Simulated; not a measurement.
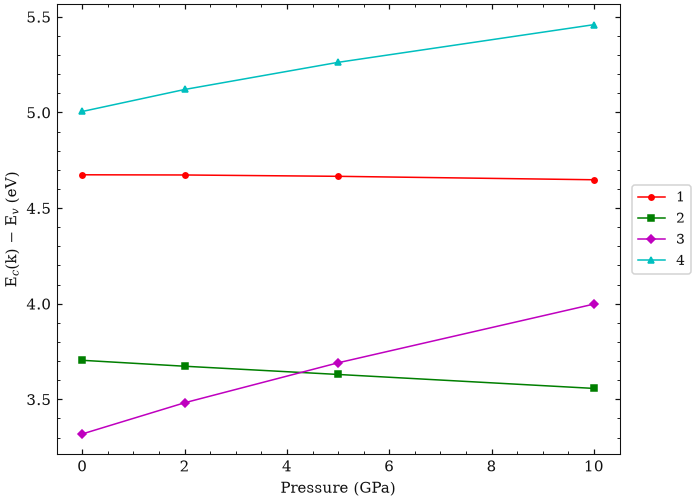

Lowest conduction level at each named k point, counted from the valence-band top at Γ. The curves are numbered.

System: zincblende MgS, space group F-43m (No. 216), 2 atoms in the primitive cell. Cell and atoms are relaxed at each pressure; at 0 GPa, cubic a = 5.652 Å. Method: PBEsol, built-in PAW, no spin polarisation, no spin-orbit coupling, 8×8×8 k mesh, 420 eV cutoff, Fermi-Dirac smearing of 0.05 eV.

Q: Which curve belongs to which k point: K, L, X and Γ?

A: 1 is K; 2 is X; 3 is Γ; 4 is L. Γ rises by 0.68 eV, X falls by 0.14 eV, K stays within 0.03 eV and L rises by 0.46 eV.

Q: Does the lowest of these conduction levels change place?

A: Going by straight lines between the points, the lowest is the one at Γ up to about 4.27 GPa and the one at X beyond. With the valence top at Γ, the lowest of these transitions turns from direct to indirect near 4.27 GPa.

The PAW data sets were made with another functional. LDA, GGA and most meta-GGA functionals understate gaps. The usual form of MgS is rocksalt.

Timing: 4 timed runs behind this (PBEsol cell relaxation; inputs of 2 atoms) needed 3.4 to 4.3 s of wall time each, on 2 threads of Arm Neoverse V2. The hosts were shared, so the times are rough. The program was a development build.
